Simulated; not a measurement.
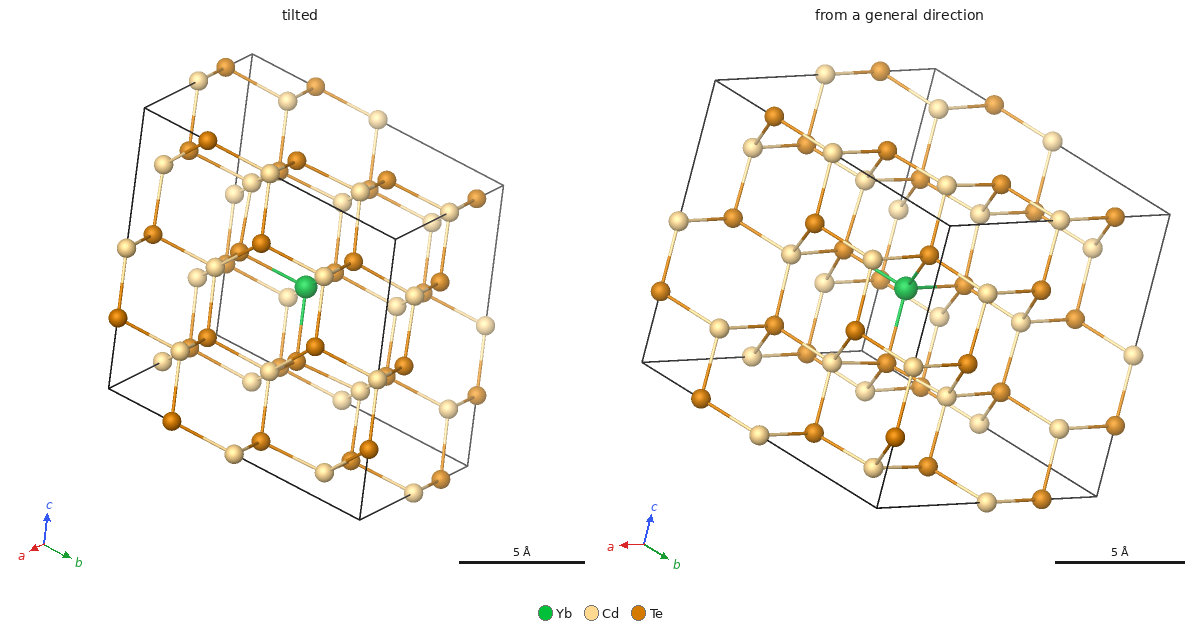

Drawn in the ball-and-stick manner and seen slightly off an axis and from a general direction. The lines enclose the supercell; boundary atoms appear with their images. The host is CdTe, in a cell of 32 sites, and the cell is neutral.

### Spot the defect.

Ytterbium on a cadmium site (a substitutional impurity). It is bonded to four Te in a tetrahedral arrangement at about 3.0 Å.

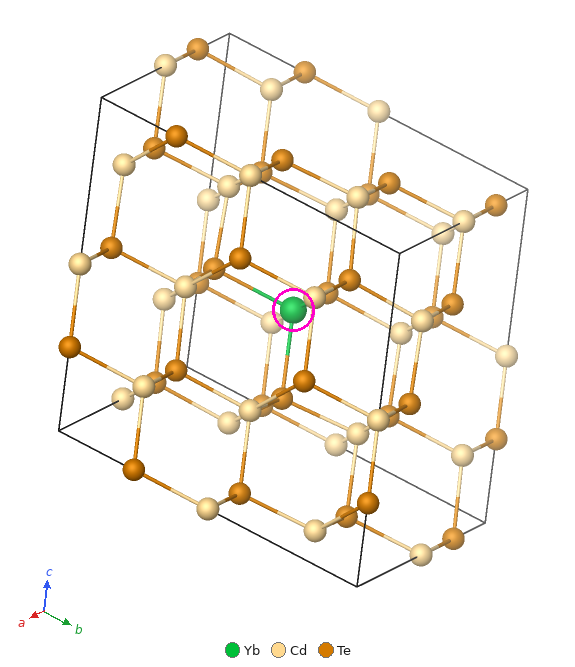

The same cell with a ring at the defect's site.

The atoms were relaxed in the host's cell with the program, DFT PBE+U, scalar-relativistic, plane waves, PAW.

Time and hardware: the PBE+U relaxation behind this took 1.7 min of wall time on 8 threads of Arm Neoverse V2. Shared machine; development build.
